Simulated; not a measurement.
CrB₂: several calculations on one system

### Relaxation

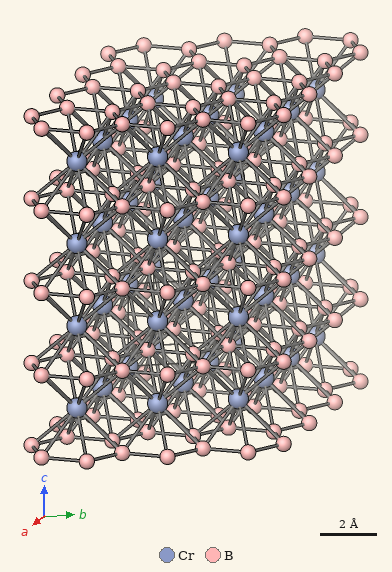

Starting structure of solid CrB$_{2}$ (built on the CrB2-type type) (coarse preliminary run). Style: ball-and-stick. Shown: the cell of the calculation, repeated 3 × 2 × 3 with one cell outlined, slightly off an axis.

Computed with DFT PBE, scalar-relativistic, plane waves, PAW.

Input
```yaml
crystal:
  lattice:
    - [2.9798691592, 0.0, 0.0]
    - [-1.4899345796, 2.5806423918, 0.0]
    - [0.0, 0.0, 3.0801994105]
  atoms:
    - { symbol: Cr, position: [0.0, 0.0, 0.0], spin: 2.0 }
    - { symbol: B, position: [0.3333333333, 0.6666666667, 0.5] }
    - { symbol: B, position: [0.6666666667, 0.3333333333, 0.5] }
basis:
  ecutwfc: 420
  ecutrho_ratio: 4
kpoints:
  mp_grid: { grid: [8, 8, 6] }
hamiltonian:
  xc: pbe
scf:
  occupations: { method: gaussian, width: 0.05 }
output:
  forces: true
  stress: true
  eigenvalues: true
  populations: true
magnetization:
  spin_polarized: true
relax:
  f_tol: 0.03
  max_steps: 60
  cell: { stress_tol: 0.3 }
```

Run as
```bash
dft run input.yaml --threads 4 --pin off --max-ram 7168MiB --backend cpu --events-out ev --progress --plain --runs-dir out
```

Q: What does the optimiser find from here?

A: After 2 accepted moves (3 points after the start) the energy has fallen by 6.5 meV per atom. All forces vanish by symmetry, so only the cell relaxes. Pressure: −7.84 GPa at the start and 0.12 GPa at the end. At 1 point the geometry stayed and the basis and grid were re-selected for the new cell (energy shift of 0.3 meV per atom at most each time). No atom moves by more than 0.005 Å relative to the cell. The volume changes by −3.1 %, with a = b 2.980 → 2.959 Å (−0.7 %), c 3.080 → 3.026 Å (−1.7 %). Among the contacts that change: Cr1–B2 2.309 → 2.282 Å, B2–B3 1.720 → 1.708 Å. The space group stays P6/mmm (No. 191).

After the run, drawn alike:

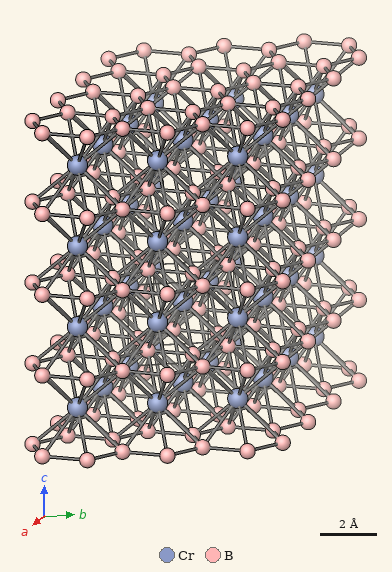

### Relaxation

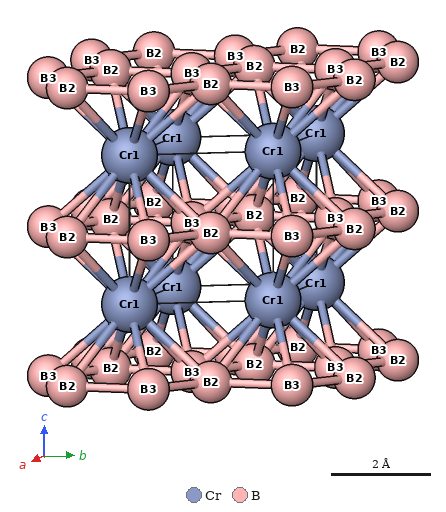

This is the input geometry for a relaxation of a crystal of CrB2 (built on the CrB2-type type). Style: ball-and-stick. Shown: the cell of the calculation, slightly off an axis.

Case: volume 7.967 Å^3/atom.

All numbers below come from DFT r2SCAN, scalar-relativistic, plane waves, PAW.

The input:
```yaml
crystal:
  lattice:
    - [3.0019803236, 0.0, 0.0]
    - [-1.5009901618, 2.5997912219, 0.0]
    - [0.0, 0.0, 3.0623138758]
  atoms:
    - { symbol: Cr, position: [0.0, 0.0, 0.0], spin: 2.13 }
    - { symbol: B, position: [0.3333333333, 0.6666666667, 0.5] }
    - { symbol: B, position: [0.6666666667, 0.3333333333, 0.5] }
basis:
  ecutwfc: 500
  ecutrho_ratio: 4
kpoints:
  mp_grid: { grid: [14, 14, 12] }
hamiltonian:
  xc: r2scan
scf:
  occupations: { method: gaussian, width: 0.05 }
output:
  forces: true
  stress: true
  eigenvalues: true
  populations: true
magnetization:
  spin_polarized: true
relax:
  f_tol: 0.04
  max_steps: 40
  cell: { stress_tol: 0.4, fix: [volume] }
```

Run as
```bash
dft run input.yaml --threads 4 --pin off --max-ram 7168MiB --backend cpu --events-out ev --progress --plain --runs-dir out
```

Q: Predict the outcome.

A: No atom moves by more than 0.005 Å relative to the cell. The drawn cell changes at constant volume: a = b 3.002 → 2.995 Å (−0.2 %), c 3.062 → 3.076 Å (+0.4 %). The space group stays P6/mmm (No. 191). After 1 accepted move (2 points after the start) the energy has fallen by 1.1 meV per cell of the calculation. All forces vanish by symmetry, so only the cell relaxes. The pressure goes from −4.13 to −3.75 GPa. The SCF was repeated once at an unchanged geometry on a basis and grid sized afresh for the cell, which shifted the energy by less than 0.05 meV per cell of the calculation at most. The run took 17 s on 4 threads of Arm Neoverse V1 (shared host), peak memory 0.52 GiB.

History of the run:

```
step  E − E(0), meV/atom  pressure, GPa                      note
   0                0.00          -4.13                          
   1               -0.37          -3.76                          
   2               -0.37          -3.75  same geometry, new basis
```

### A change

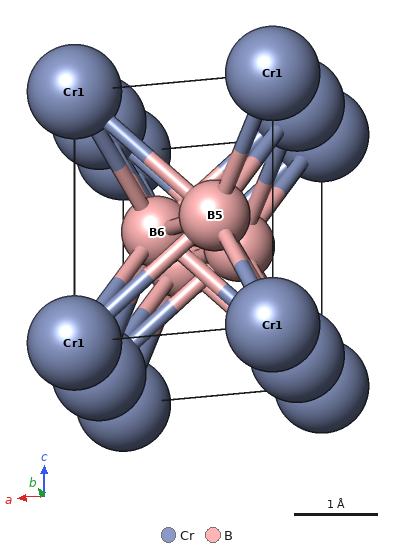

Reference structure: solid CrB2 (built on the CrB2-type type). Style: ball-and-stick. Shown: the cell of the calculation, from a free direction.

Theory: DFT r2SCAN, scalar-relativistic, plane waves, PAW. Set-up: plane-wave cutoff 500 eV; k-point mesh 14 × 7 × 12; occupations gaussian; smearing width 0.05 eV; collinear spin.

Change: The cell is strained by +1.5 % along [1 0 1], −1.5 % along [1 0 −1], none along the third axis (volume 0.0 %), the atoms keeping their fractional coordinates. No relaxation follows.

What is the effect?

Answer. Near-neighbour distances before and after: B–Cr 2.303 → 2.276 to 2.335 Å. The space group (tolerance 0.01 Å) goes from Cmmm (No. 65) to C2/m (No. 12). It costs 3.3 meV per atom. Pressure: 0.0 GPa before, 0.2 GPa after. The principal stresses (compression positive) are 4.9 GPa along [1 0 −1], −0.1 GPa along [1 1 0], −4.2 GPa along [1 0 1]. The largest forces, 0.012 eV/Å, act on 4 B atoms of the calculation's cell. The absolute magnetisation per cell goes from 4.48 to 4.46 μB (net moment 0.00 and 0.00 μB).

The changed structure in the same view:

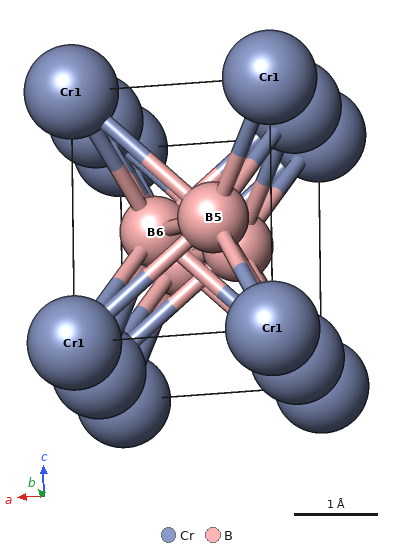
